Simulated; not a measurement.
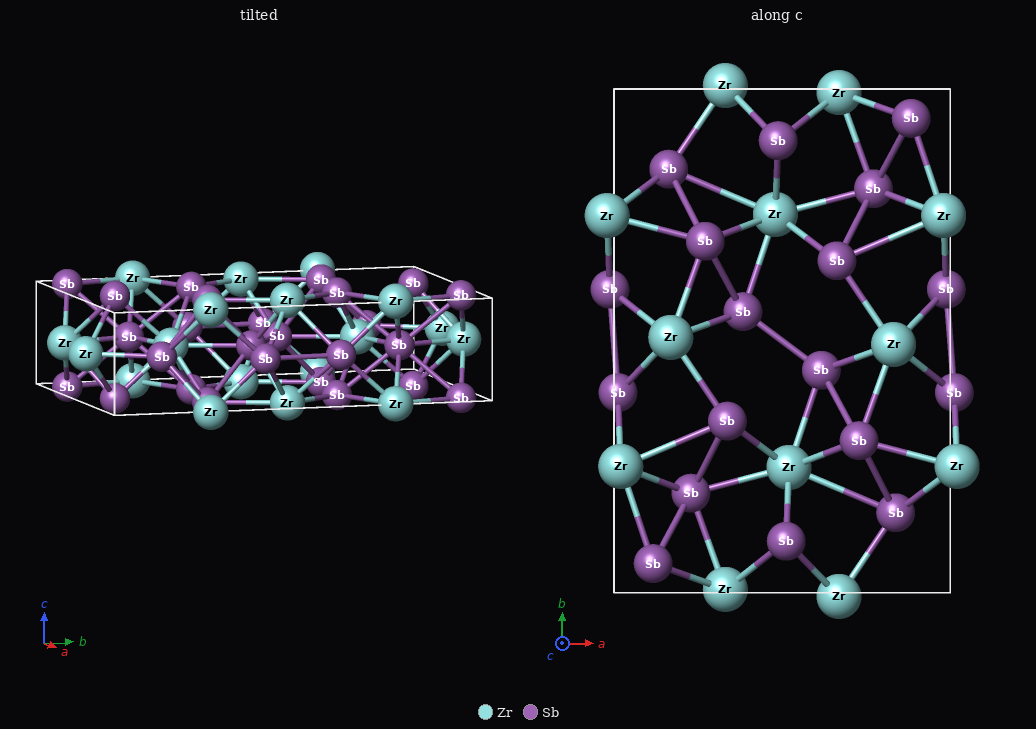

The figure gives a ball-and-stick picture of the atoms, viewed slightly off an axis and along the c axis. Atoms at the boundary of the conventional unit cell (the box) are drawn once for each face, edge or corner they touch.

Q: Formula?

A: ZrSb2. The cell holds 8 Zr, 16 Sb, counting shared atoms by their share.

Q: To which lattice type does it belong?

A: Primitive orthorhombic.

Q: How do the bonded atoms link up through the crystal?

A: The bonds build a three-dimensional framework.

The model was built from a structure listed in the Materials Project. Earlier steps of the study may have refined or changed the cell and positions. It was the input of a calculation with the program.

Timing: the PBE single point behind this (24 atoms in its input) took 26 s of wall time on 4 threads of Arm Neoverse V2, with a peak memory of 3 GiB. The host was shared with other jobs. The program was a development build.
